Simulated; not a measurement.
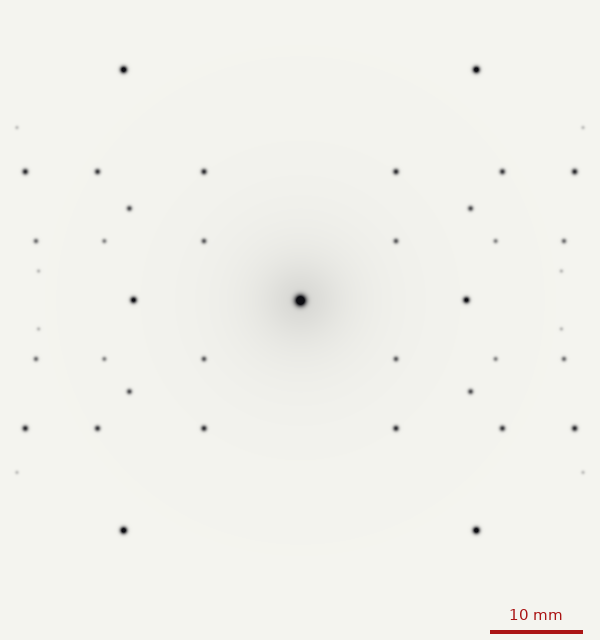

Simulated X-ray rotation photograph: Cu Kα radiation (λ = 1.5418 Å), cylindrical film of radius 28.65 mm unrolled, rotation axis vertical and normal to the beam, kinematic intensities without Lorentz or polarisation factors, the film spanning ±63° about the beam; spots down to d = 1.40 Å.

What lattice repeat along the rotation axis do the layer lines give?

The first layer line lies 3.2 mm from the equator, so tan ν = 0.111, sin ν = 0.110 and the period is λ/sin ν = 13.98 Å. Further lines follow at 6.5, 10.0, 14.1, 18.9, 25.3 mm.

The crystal is V2O3, space group R-3c (No. 167), a = 4.92 Å, c = 13.98 Å (hexagonal axes). Structure: the input geometry of an electronic-structure calculation (not necessarily at equilibrium).

About which axis was it rotated?

About [001], whose length in the conventional cell is 13.979 Å.

Time and hardware: the run behind this (10 atoms in its input) took 11 s (wall time) on 2 threads of Intel Xeon Platinum 8488C (Sapphire Rapids), with a peak memory of 0.53 GiB. The host was shared, and the program was a development build.
